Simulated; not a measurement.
Band-structure calculation of Hf3N4 (part 2 of 2)

Continued. System: Hf3N4 (I-43d, 14 atoms in the cell). Method: DFT PBEsol, scalar-relativistic, plane waves, PAW, no spin polarisation; cutoff 420 eV, 6×6×6 k-mesh, Gaussian smearing of 0.02 eV. The structure derives from an entry of the Crystallography Open Database.

Geometry of the input (Å; fractional positions):
```
-3.3671  3.3671  3.3671
3.3671  -3.3671  3.3671
3.3671  3.3671  -3.3671
Hf 0.2500  0.6250  0.3750
Hf 0.3750  0.2500  0.6250
Hf 0.7500  0.8750  0.1250
Hf 0.1250  0.7500  0.8750
Hf 0.6250  0.3750  0.2500
Hf 0.8750  0.1250  0.7500
N  0.1330  0.1330  0.1330
N  0.8670  0.5000  0.0000
N  0.5000  -0.0000  0.3670
N  -0.0000  0.8670  0.5000
N  0.3670  0.5000  -0.0000
N  0.6330  0.6330  0.6330
N  -0.0000  0.3670  0.5000
N  0.5000  -0.0000  0.8670
```

**Output, continued**
```
  k-point 1: bands = ["-40.7955", "-40.7494", "-40.7477", "-40.7476", "-40.7288", "-40.7278", "-9.9183", "-9.9102", "-9.8744", "-9.8533", "-9.7617", "-9.7565", "-9.7254", "-9.5388", "-9.4892", "-9.4389", "-9.3754", "-9.3421", "-9.2964", "-9.2629", "-9.2598", "-9.2292", "-9.2154", "-9.2090", "5.0423", "6.5028", "7.5317", "7.6003", "7.6309", "7.6434", "7.6804", "7.6886", "9.2888", "9.2939", "9.2942", "9.2951", "9.2966", "9.3006", "9.3009", "9.3017", "9.3034", "9.3073", "9.3084", "9.3092", "9.3124", "9.3129", "9.3147", "9.3172", "9.3213", "9.3238", "9.3265", "9.3314", "9.3316", "9.3371", "9.3378", "9.3410", "9.3433", "9.3442", "9.3567", "9.3574", "9.3588", "9.3593", "9.3619", "9.3622", "9.3636", "9.3686", "9.3705", "9.3722", "9.4266", "9.4410", "9.4493", "9.4969", "9.5062", "9.5077", "14.1494", "14.3943", "14.7428", "14.9635", "15.1171", "15.9300", "15.9882", "16.0820", "17.2334", "17.2618", "17.4083", "17.9490", "17.9605", "17.9868", "18.0360", "18.9056", "18.9063", "18.9780", "19.0812", "19.1323", "19.4007", "20.2012", "20.4935", "20.6671", "22.0998", "22.1751", "22.7306", "22.7601", "22.8687", "24.1912", "24.3403", "24.3943", "25.6161", "25.6568", "25.7167", "26.1340", "26.2440", "26.5083", "26.5816", "26.6347", "26.7143", "26.7177", "26.8456", "27.0035", "27.1439", "27.5422", "27.7271", "27.7508", "28.2385", "29.4332", "29.4777", "29.5790", "29.8372", "29.9534", "30.0633", "31.1590", "31.2312", "31.5024", "32.3164"]
  k-point 2: bands = ["-40.7848", "-40.7573", "-40.7485", "-40.7482", "-40.7298", "-40.7283", "-9.9239", "-9.9233", "-9.8374", "-9.8094", "-9.7579", "-9.6729", "-9.6116", "-9.5860", "-9.5168", "-9.4551", "-9.4278", "-9.3340", "-9.3169", "-9.3131", "-9.3046", "-9.2477", "-9.2217", "-9.2141", "5.5678", "6.6603", "7.0852", "7.3578", "7.5242", "7.5300", "7.6248", "7.6413", "9.2899", "9.2917", "9.2918", "9.2926", "9.2950", "9.2951", "9.3006", "9.3025", "9.3044", "9.3052", "9.3079", "9.3096", "9.3116", "9.3166", "9.3167", "9.3192", "9.3244", "9.3255", "9.3265", "9.3310", "9.3349", "9.3360", "9.3414", "9.3448", "9.3470", "9.3494", "9.3532", "9.3554", "9.3571", "9.3573", "9.3608", "9.3628", "9.3628", "9.3639", "9.3659", "9.3775", "9.3846", "9.4211", "9.4503", "9.4667", "9.4806", "9.4818", "14.3027", "14.6873", "15.3427", "15.5079", "15.5233", "16.1895", "16.3432", "16.3777", "16.8493", "16.8972", "17.1868", "17.7384", "17.8254", "18.0076", "18.1295", "18.4064", "18.6095", "18.6606", "18.6852", "18.7177", "19.3347", "19.5769", "19.8398", "20.3404", "22.7941", "22.9124", "23.0566", "23.3546", "23.5554", "24.0745", "24.4661", "24.8759", "25.3300", "25.5208", "25.6873", "25.7722", "26.2193", "26.2743", "26.3454", "26.5086", "26.6442", "27.0138", "27.0818", "27.1258", "27.2183", "27.5109", "27.6606", "27.7442", "28.7187", "28.9284", "28.9868", "29.6489", "29.7957", "29.7970", "30.0085", "31.2432", "31.3020", "32.0182", "32.3132"]
  k-point 15: bands = ["-40.7495", "-40.7495", "-40.7495", "-40.7495", "-40.7495", "-40.7495", "-9.7544", "-9.7544", "-9.7544", "-9.7544", "-9.7544", "-9.7544", "-9.6670", "-9.6670", "-9.3666", "-9.3666", "-9.3666", "-9.3666", "-9.3642", "-9.3642", "-9.3642", "-9.3642", "-9.3642", "-9.3642", "6.8446", "6.8446", "6.8446", "6.8446", "6.8446", "6.8446", "7.9704", "7.9704", "9.2970", "9.2970", "9.2970", "9.2970", "9.2970", "9.2970", "9.3069", "9.3069", "9.3069", "9.3069", "9.3092", "9.3092", "9.3092", "9.3092", "9.3092", "9.3092", "9.3345", "9.3345", "9.3345", "9.3345", "9.3345", "9.3345", "9.3408", "9.3408", "9.3408", "9.3408", "9.3408", "9.3408", "9.3478", "9.3478", "9.3609", "9.3609", "9.3609", "9.3609", "9.3793", "9.3793", "9.3793", "9.3793", "9.3793", "9.3793", "9.6660", "9.6660", "15.3903", "15.3903", "15.3903", "15.3903", "15.3903", "15.3903", "16.2579", "16.2579", "16.2579", "16.2579", "16.2579", "16.2579", "18.2099", "18.2099", "18.2099", "18.2099", "18.2099", "18.2099", "18.8932", "18.8932", "20.2245", "20.2245", "20.2245", "20.2245", "24.3648", "24.3648", "24.3648", "24.3648", "24.3648", "24.3648", "24.9327", "24.9327", "25.4896", "25.4896", "25.4896", "25.4896", "25.8000", "25.8000", "25.8000", "25.8000", "25.8000", "25.8000", "27.1217", "27.1217", "27.1217", "27.1217", "27.1217", "27.1217", "29.4804", "29.4804", "29.4804", "29.4804", "29.4804", "29.4804", "31.6178", "31.6178", "31.6178", "31.6178", "31.6178"]
--- Löwdin populations: 14 sites ---
  site symbol       q [e]
     0     Hf     25.0269
     1     Hf     25.0269
     2     Hf     25.0269
     3     Hf     25.0269
     4     Hf     25.0269
     5     Hf     25.0269
     6      N      5.6773
     7      N      5.6773
     8      N      5.6773
     9      N      5.6773
    10      N      5.6773
    11      N      5.6773
    12      N      5.6773
    13      N      5.6773
  spilling = 0.002143 (of n_electrons = 196.000000)
```

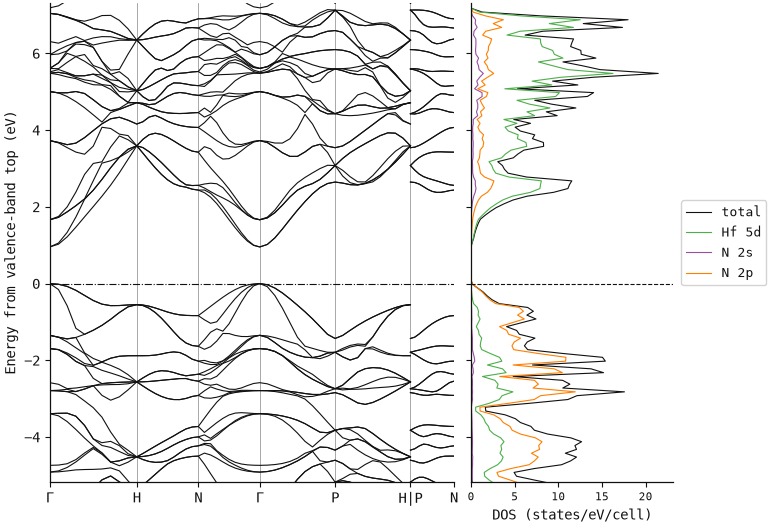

Fig. 1: Band structure along Γ–H–N–Γ–P–H|P–N and density of states (projected on Löwdin-orthogonalised atomic shells), with energies from the valence-band top. There is a gap of 0.95 eV on this path, direct, at Γ.

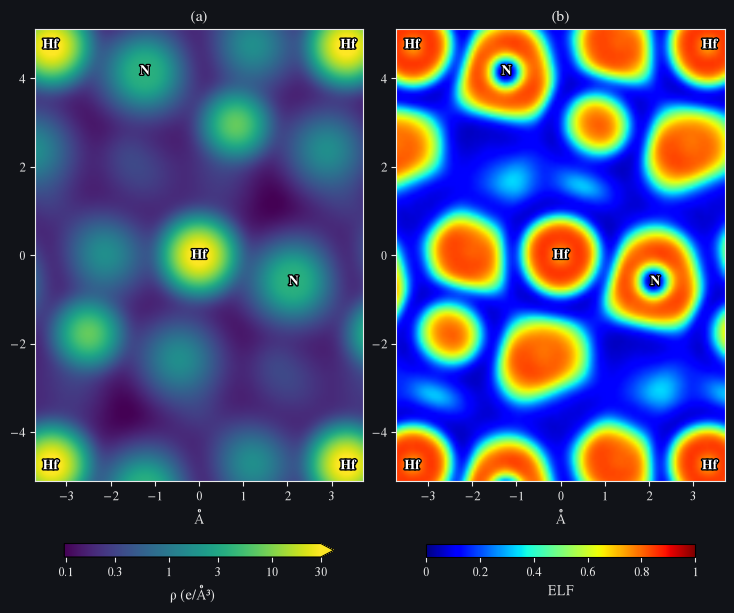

Fig. 2: (a) valence pseudo-density; (b) electron localisation function on the (110) plane of the conventional cell. Atoms in the plane: Hf and N. Hf–N (2.21 Å): ρ at the midpoint is about 0.61 e/Å³; the ELF is about 0.20 at the midpoint. Away from the nuclei the density in this plane falls to 0.1 e/Å³ at its lowest. The strong features right at Hf lie inside the PAW spheres (semicore, d or f shells) and say nothing about bonding. The fields are those of the smooth PAW valence density.

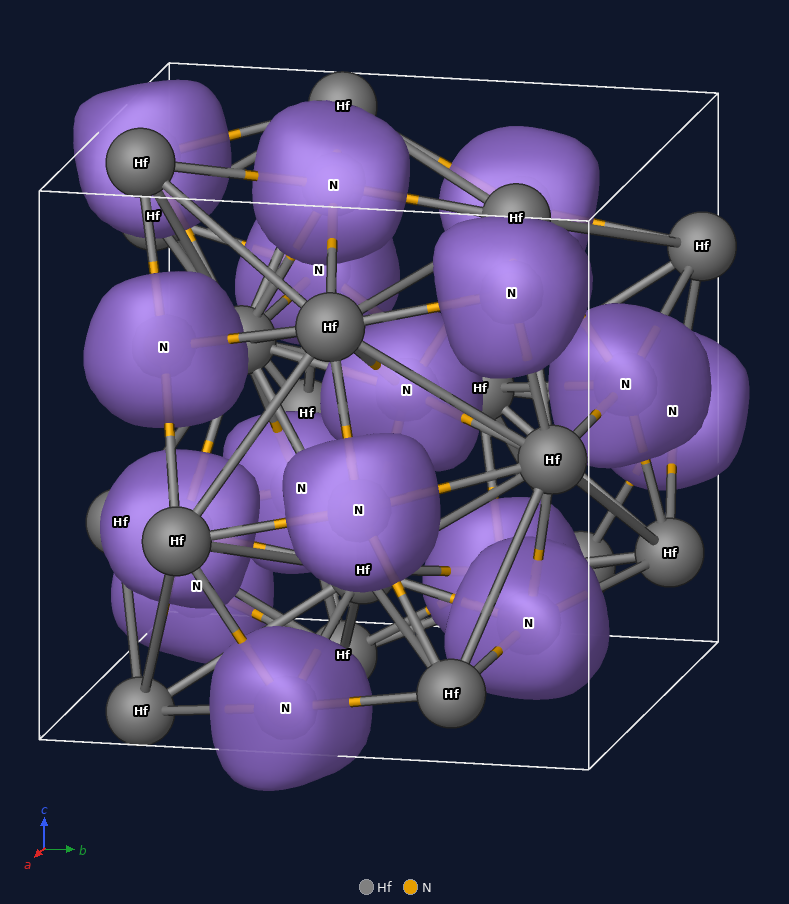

Fig. 3: Isosurface of the electron localisation function at 0.6 (purple), seen slightly off an axis. Only the valence region is drawn (cores and ρ < 0.01 e/Å³ removed). Sticks mark near contacts. The outline is the cell set on symmetry axes. Profiles from the grid: Hf–N (2.21 Å): the ELF is about 0.20 at the midpoint. Hf–Hf (3.15 Å): the ELF is about 0.15 at the midpoint.

**Summary**

- outcome: converged
- space group (tolerance 0.01 Å): I-43d (220)
- electrons treated: 196
- free energy: −96639.7568 eV
- Fermi energy: 21.251 eV
- gap on the k-point mesh: 0.95 eV
- gap on the band path: 0.95 eV
- pressure: −8.40 GPa
- largest force (length of the vector): 0.017 eV/Å
- hardware: 4 threads of Intel Xeon @ 2.50GHz (Skylake/Cascade Lake), 189 GiB of memory available, shared host
- wall time: 1.7 min (CPU time 6.3 min)
- peak memory: 1.4 GiB

**Remarks**

Spin–orbit coupling is left out, which matters for Hf. The cell is under a tension of 8.4 GPa at this level, so it is not at its equilibrium volume.
